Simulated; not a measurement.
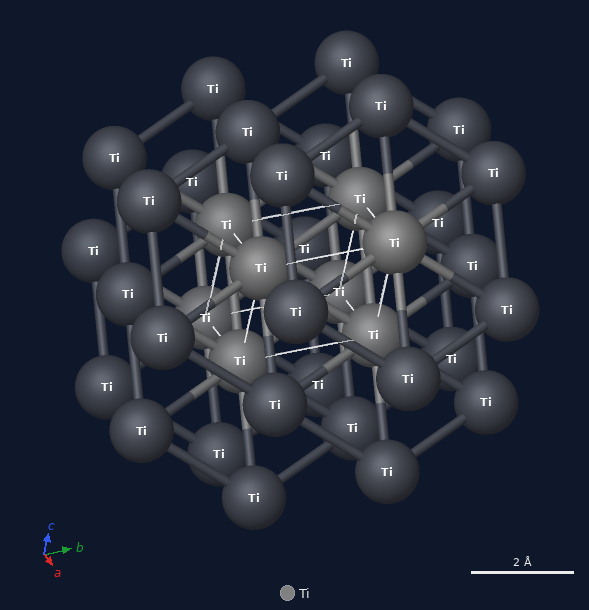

Structure drawing (ball-and-stick), viewed slightly off an axis. The frame is the simulation cell; atoms at its boundary are shown with their periodic copies. Atoms of adjacent cells appear where they bond to atoms in the box, in fainter colours.

Input for the calculation:
```yaml
crystal:
  lattice:
    - [0.2436, 2.177378, 2.177378]
    - [2.177378, 0.2436, 2.177378]
    - [2.177378, 2.177378, 0.2436]
  atoms:
    - { symbol: Ti, position: [0.0, 0.0, 0.0] }
basis:
  ecutwfc: 420
kpoints:
  mp_grid: { grid: [18, 18, 18] }
hamiltonian:
  xc: pbe
scf:
  occupations: { method: gaussian, width: 0.1 }
output:
  forces: true
  stress: true
  eigenvalues: true
  populations: true
```
Run as:
```sh
dft run input.yaml --threads 1 --pin off --max-ram 1331MiB --backend cpu --events-out ev --progress --plain --runs-dir out
```

All computed values are from the program, DFT PBE, scalar-relativistic, plane waves, PAW. Settings: an energy cutoff of 420 eV, an 18×18×18 mesh of k-points, Gaussian smearing of 0.1 eV, no spin polarisation.

Is the electronic structure metallic or gapped?

No gap: in this calculation bands cross the Fermi level.

What is the pressure at this volume?

The computed pressure is 1.2 GPa (compressed: it would expand). The stress isn't hydrostatic: its largest component is 4.5 GPa in size.

The cell started as a structure as deposited in the Crystallography Open Database. The cell was then strained or its atoms displaced on purpose. It was run through an electronic-structure code as a DFT input.

Run time: the PBE single point behind this needed 16 s on one thread (processor not recorded). The program was a development build.
